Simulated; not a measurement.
# YSi2: a changed input and its effect

System: YSi2 (P1, 3 atoms in the cell).
Method of the first run: DFT PBE, scalar-relativistic, plane waves, PAW, no spin polarisation.

The structure derives from an entry of the Crystallography Open Database. Text and figures count atoms from 1; the logs count them from 0 in places.

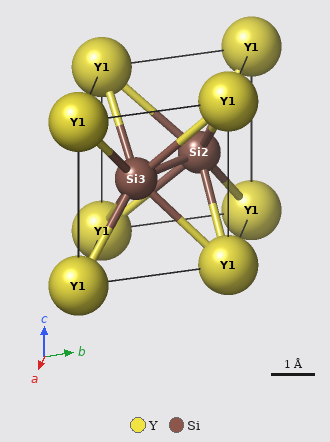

The structure (ball-and-stick view of the cell of the calculation, seen at an oblique angle; atoms are numbered from 1 in the order of the input). Near neighbours in the crystal (not all of them lie inside the picture): Y has 12 Si at 2.92 to 3.16 Å; Si has 3 Si at 2.08 to 2.31 Å and 6 Y at 2.92 to 3.16 Å.

**Input, the first run**
```yaml
crystal:
  lattice:
    - [3.8300011707, 0.0, 0.0]
    - [-1.9150005853, 3.3168783103, 0.0]
    - [0.0, 0.0, 4.14]
  atoms:
    - { symbol: "Y", position: [0.0, 0.0, 0.0] }
    - { symbol: Si, position: [0.3627512082, 0.7080037274, 0.512263285] }
    - { symbol: Si, position: [0.6666666667, 0.3333333333, 0.5] }
basis:
  ecutwfc: 420
kpoints:
  mp_grid: { grid: [12, 12, 10] }
hamiltonian:
  xc: pbe
scf:
  occupations: { method: gaussian, width: 0.1 }
output:
  forces: true
  stress: true
  eigenvalues: true
```

Launched with:
```bash
dft run input.yaml --threads 1 --pin off --max-ram 1331MiB --backend cpu --events-out ev --progress --plain --runs-dir out
```

Hardware: 1 thread of an Arm (aarch64) CPU, shared host.

**Output, shortened to warnings, some set-up lines, iterations and results (the first run)**
```
Basis set: ecut = 420 eV, 1033 PW (Γ), exchange–correlation on 54×54×60 points (8 copies of the dense FFT grid, shifted against one another)
Symmetry: 1 space group operations
k-points: 724 of 1440 (time reversal used)
Initial density: superposition of atomic densities (neutral atoms: chi_scale 0, normalization atom), corrected by the library's trained network
[...]
SCF iter   1: F=—  HF=-5121.345651 eV  |F-HF|=—  |Δ(HF+E_count)|=         —  Δρ=1.44e-3  dr2=8.07e-4  ethr=1.77e-3  ⟨swp⟩=5.1  Hψ=59721  notcnv=0
SCF iter   2: F=—  HF=-5121.345333 eV  |F-HF|=—  |Δ(HF+E_count)|=   3.18e-4  Δρ=9.20e-4  dr2=3.94e-4  ethr=4.25e-6  ⟨swp⟩=2.0  Hψ=20760  notcnv=0
SCF iter   3: F=—  HF=-5121.345508 eV  |F-HF|=—  |Δ(HF+E_count)|=   1.75e-4  Δρ=5.17e-4  dr2=4.78e-4  ethr=2.07e-6  ⟨swp⟩=2.0  Hψ=14098  notcnv=0
SCF iter   4: F=—  HF=-5121.345370 eV  |F-HF|=—  |Δ(HF+E_count)|=   1.37e-4  Δρ=1.39e-4  dr2=2.41e-5  ethr=2.07e-6  ⟨swp⟩=2.1  Hψ=12701  notcnv=0
SCF iter   5: F=—  HF=-5121.345374 eV  |F-HF|=—  |Δ(HF+E_count)|=   3.46e-6  Δρ=3.66e-5  dr2=9.25e-7  ethr=1.27e-7  ⟨swp⟩=2.2  Hψ=13442  notcnv=0
SCF iter   6: F=—  HF=-5121.345374 eV  |F-HF|=—  |Δ(HF+E_count)|=   2.63e-9  Δρ=1.38e-5  dr2=2.93e-7  ethr=4.87e-9  ⟨swp⟩=2.1  Hψ=14227  notcnv=0
SCF iter   7: F=-5121.345374 eV  HF=-5121.345374 eV  |F-HF|=6.47e-8  |Δ(HF+E_count)|=   5.63e-8  Δρ=7.15e-6  dr2=8.08e-8  ethr=5.26e-10  ⟨swp⟩=5.1  Hψ=38477  notcnv=0
SCF 1 converged in 7 iterations: F = -5121.345374 eV  dr2 = 8.08e-8
SCF converged after 7 iterations
Free energy (F): -5121.345374 eV
Harris-Foulkes:  -5121.345374 eV  (|F-HF|=6.47e-8)
Internal energy: -5121.338137 eV  (E = F + TS)
E sigma→0 (E₀):  -5121.341755 eV
Entropy (-TS):   -0.007237 eV (-2.412 meV/atom)
Fermi energy:    12.200029 eV
--- Per-component energies (eV) ---
  E_band       = -47.697639
  E_kinetic    = 397.052996
  E_local      = -569.499091  (includes V_loc(G=0)·N_el)
  E_nonlocal   = 103.036828
  E_hartree    = 190.072387
  E_xc         = -289.118330
  E_vxc        = -299.857247  (∫ρ·V_xc dr)
  E_paw        = -3851.466169  (= ΣΔE_a)
  E_vpaw       = -58.577942  (= ΣTr[D̂ρ^β])
  E_aug_tail   = 0.000015  (compensation charges beyond the density's cutoff)
  E_ewald      = -1101.416772
  E_smearing   = -0.007237  (= −TS)
  E_closure    = 0.000000  (closes the sum)
  Σ components = -5121.345374   (vs F -5121.345374, Δ=0.00e0)
--- Forces (eV/Å), atoms counted from 1 ---
  atom   1  Y      0.09928429     0.27533434     0.26786013
  atom   2  Si    -0.42504404    -2.90470969    -0.08920065
  atom   3  Si     0.32575756     2.62937536    -0.17866732
  max |Σ_I F_I| component: 7.84e-6 eV/Å
--- Stress (GPa, compression-positive) ---
       11.977115      -1.333046       0.045961
       -1.333046      28.836635      -0.093452
        0.045961      -0.093452       1.354765
  P = ⅓ Tr σ = 14.0562 GPa (140.562 kbar)
```

The input of the second run differs as follows (lines with − go, lines with + come):
```diff
-    - { symbol: Si, position: [0.3627512082, 0.7080037274, 0.512263285] }
+    - { symbol: Si, position: [0.3333333333, 0.6666666667, 0.5] }
-  mp_grid: { grid: [12, 12, 10] }
+  mp_grid: { grid: [6, 6, 4] }
```

What does this change do to the results?

With the same functional and potentials, the second run lies 77.6 meV per atom lower (other lines of the input change too). The pressure goes from 14.06 to 12.63 GPa. The largest force goes from 2.937 to 0.000 eV/Å. The SCF takes 6 iterations against 7. The irreducible k-points go from 724 to 21.

**Output, shortened to warnings, some set-up lines, iterations and results (the second run)**
```
Basis set: ecut = 420 eV, 1033 PW (Γ), exchange–correlation on 54×54×60 points (8 copies of the dense FFT grid, shifted against one another)
Symmetry: 24 space group operations
k-points: 21 of 144
Initial density: superposition of atomic densities (neutral atoms: chi_scale 0, normalization atom), corrected by the library's trained network
[...]
SCF iter   1: F=—  HF=-5121.578705 eV  |F-HF|=—  |Δ(HF+E_count)|=         —  Δρ=1.24e-3  dr2=1.05e-3  ethr=1.77e-3  ⟨swp⟩=5.1  Hψ=1687  notcnv=0
SCF iter   2: F=—  HF=-5121.578287 eV  |F-HF|=—  |Δ(HF+E_count)|=   4.18e-4  Δρ=6.50e-4  dr2=2.45e-4  ethr=5.52e-6  ⟨swp⟩=2.0  Hψ=618  notcnv=0
SCF iter   3: F=—  HF=-5121.578262 eV  |F-HF|=—  |Δ(HF+E_count)|=   2.46e-5  Δρ=3.42e-4  dr2=2.70e-5  ethr=1.29e-6  ⟨swp⟩=2.3  Hψ=411  notcnv=0
SCF iter   4: F=—  HF=-5121.578307 eV  |F-HF|=—  |Δ(HF+E_count)|=   4.41e-5  Δρ=8.86e-5  dr2=2.49e-6  ethr=1.42e-7  ⟨swp⟩=2.1  Hψ=460  notcnv=0
SCF iter   5: F=—  HF=-5121.578308 eV  |F-HF|=—  |Δ(HF+E_count)|=   1.70e-6  Δρ=1.73e-5  dr2=1.58e-7  ethr=1.31e-8  ⟨swp⟩=2.7  Hψ=458  notcnv=0
SCF iter   6: F=-5121.578308 eV  HF=-5121.578308 eV  |F-HF|=5.72e-9  |Δ(HF+E_count)|=   1.73e-8  Δρ=2.17e-6  dr2=7.49e-9  ethr=5.26e-10  ⟨swp⟩=4.8  Hψ=985  notcnv=0
SCF 1 converged in 6 iterations: F = -5121.578308 eV  dr2 = 7.49e-9
SCF converged after 6 iterations
Free energy (F): -5121.578308 eV
Harris-Foulkes:  -5121.578308 eV  (|F-HF|=5.72e-9)
Internal energy: -5121.570562 eV  (E = F + TS)
E sigma→0 (E₀):  -5121.574435 eV
Entropy (-TS):   -0.007746 eV (-2.582 meV/atom)
Fermi energy:    12.458675 eV
--- Per-component energies (eV) ---
  E_band       = -47.657580
  E_kinetic    = 396.520255
  E_local      = -567.707546  (includes V_loc(G=0)·N_el)
  E_nonlocal   = 102.795585
  E_hartree    = 189.470095
  E_xc         = -288.985334
  E_vxc        = -299.689966  (∫ρ·V_xc dr)
  E_paw        = -3851.389482  (= ΣΔE_a)
  E_vpaw       = -58.516673  (= ΣTr[D̂ρ^β])
  E_aug_tail   = 0.000015  (compensation charges beyond the density's cutoff)
  E_ewald      = -1102.274150
  E_smearing   = -0.007746  (= −TS)
  E_closure    = 0.000000  (closes the sum)
  Σ components = -5121.578308   (vs F -5121.578308, Δ=0.00e0)
--- Forces (eV/Å), atoms counted from 1 ---
  atom   1  Y      0.00000000     0.00000000     0.00000000
  atom   2  Si    -0.00000000    -0.00000000    -0.00000000
  atom   3  Si     0.00000000     0.00000000     0.00000000
  max |Σ_I F_I| component: 1.85e-17 eV/Å
--- Stress (GPa, compression-positive) ---
       18.237125       0.000000      -0.000000
        0.000000      18.237125      -0.000000
       -0.000000      -0.000000       1.403726
  P = ⅓ Tr σ = 12.6260 GPa (126.260 kbar)
```

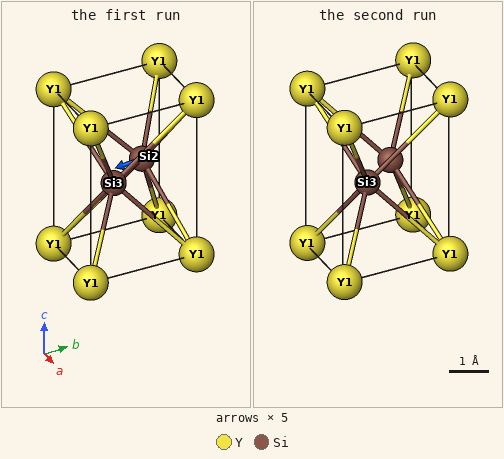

The two input geometries at one scale (ball-and-stick view of the cell of the calculation, seen slightly off an axis). The blue arrows on the first give the shifts of the atoms relative to the cell, magnified 5 times. Si2 moves most: 0.15 Å. Y stays in place. The lattice vectors keep their values. Among the contacts that change: Si2–Si3 2.075 → 2.211 Å, Y1–Si2 3.164 → 3.029 Å.

**The two runs side by side**

```tsv
quantity	the first run	the second run
outcome	converged	converged
free energy per atom (eV)	−1707.1151	−1707.1928
energy per atom, smearing taken to zero (eV)	−1707.1139	−1707.1915
gap on the mesh (eV)	0.00	0.00
pressure (GPa)	14.06	12.63
largest force (eV/Å)	2.937	0.000
SCF iterations	7	6
irreducible k-points	724	21
plane waves at Γ	1033	1033
wall time (shared host)	66 s	1.4 s
```
